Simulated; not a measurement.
System: AlGaAs₂.

Input

```
crystal:
  lattice:
    - [-4.0085388377, 0.0, 0.0]
    - [-2.0042694188, -3.4714964655, 0.0]
    - [-2.0042694188, 0.0, 19.6329262659]
  atoms:
    - { symbol: Al, position: [0.1979641437, 0.6666666667, 0.9374050459] }
    - { symbol: Al, position: [0.6979641437, 1.0, 0.6040717125] }
    - { symbol: Al, position: [0.1979641437, 0.3333333333, 0.2707383792] }
    - { symbol: Ga, position: [0.4477829892, 0.6666666667, 0.4377673549] }
    - { symbol: Ga, position: [0.9477829892, 1.0, 0.1044340216] }
    - { symbol: Ga, position: [-0.0522170108, 0.3333333333, 0.7711006882] }
    - { symbol: As, position: [0.6353495496, 0.6666666667, 0.0626342341] }
    - { symbol: As, position: [0.6353495496, 0.0, 0.7293009007] }
    - { symbol: As, position: [0.1353495496, 0.3333333333, 0.3959675674] }
    - { symbol: As, position: [0.3853028174, 0.6666666667, 0.5627276985] }
    - { symbol: As, position: [0.8853028174, 0.0, 0.2293943651] }
    - { symbol: As, position: [-0.1146971826, 0.3333333333, 0.8960610318] }
basis:
  ecutwfc: 420
kpoints:
  mp_grid: { grid: [8, 8, 2] }
hamiltonian:
  xc: pbesol
scf:
  occupations: { method: gaussian, width: 0.05 }
output:
  forces: true
  stress: true
  eigenvalues: true
  write_density: true
  write_potential: true
  elf: true
  volumetric_format: npy
```

Run with:

```sh
dft run input.yaml --threads 2 --pin off --max-ram 5120MiB --backend cpu --events-out ev --progress --plain --runs-dir out
```

Below, planes, directions and counts refer to the conventional cell (a = 6.94 Å, b = 4.01 Å, c = 19.94 Å, α = 90.00°, β = 100.03°, γ = 90.00°).

Space group Cm; a cell that goes back to a database of computed crystals (as listed there, or changed since), not necessarily the ambient phase; not relaxed (largest force 0.8 eV/Å).

Computed with DFT PBEsol, scalar-relativistic, plane waves, PAW.

### What can the converged valence pseudo-density and electron localisation function tell about the bonding?

Al–As (2.45 Å): the density is about 0.48 e/Å³ at the midpoint; the ELF peaks at about 0.90 between the atoms: localised, covalent bonding.
Ga–As (2.45 Å): ρ is about 0.48 e/Å³ halfway; the ELF peaks at about 0.75 between the atoms (a covalent bond).

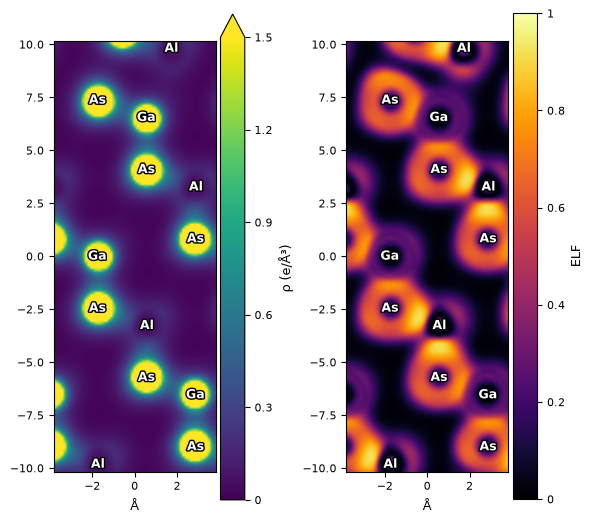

Computed valence pseudo-density and electron localisation function on the (010) plane of the conventional cell, in this order. 

In a PAW calculation such maps are meaningful between the atoms, not at the nuclei.

Timing: the PBEsol single point behind this (12 atoms in its input) took 42 s of wall time on 2 threads of Intel Xeon 6975P-C (Granite Rapids), with a peak memory of 1.3 GiB. The host was shared, so the time is rough. The program was a development build.
